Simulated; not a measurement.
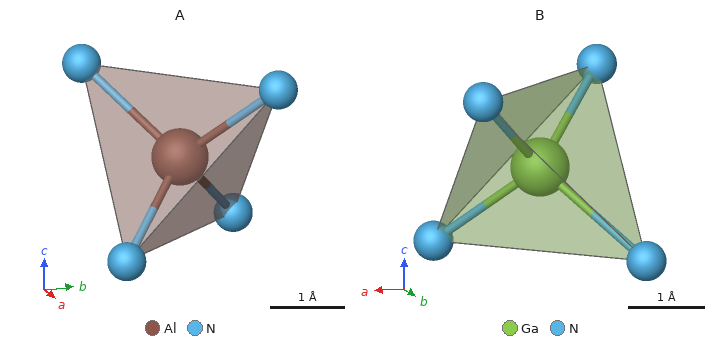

Coordination polyhedra in Al₃GaN₄ (P-43m). The shape measure S (0 to 100) is the computed least-squares distance from an ideal polyhedron; S = 0 means ideal. Geometry: the structure of a calculation's input, shown in its standard cell.

Which coordination does each panel show?

Answer. A. AlN4: an essentially ideal tetrahedron (coordination number 4, S = 0.05; next best see-saw, S = 9.4); mean bond 1.89 Å.
B. GaN4: an essentially ideal tetrahedron (coordination number 4, S = 0.00; next best see-saw, S = 9.8); mean bond 1.95 Å.

Cost: the PBE single point behind this took 2.4 s of wall time on 4 threads of Arm Neoverse N1. Shared host; development build.
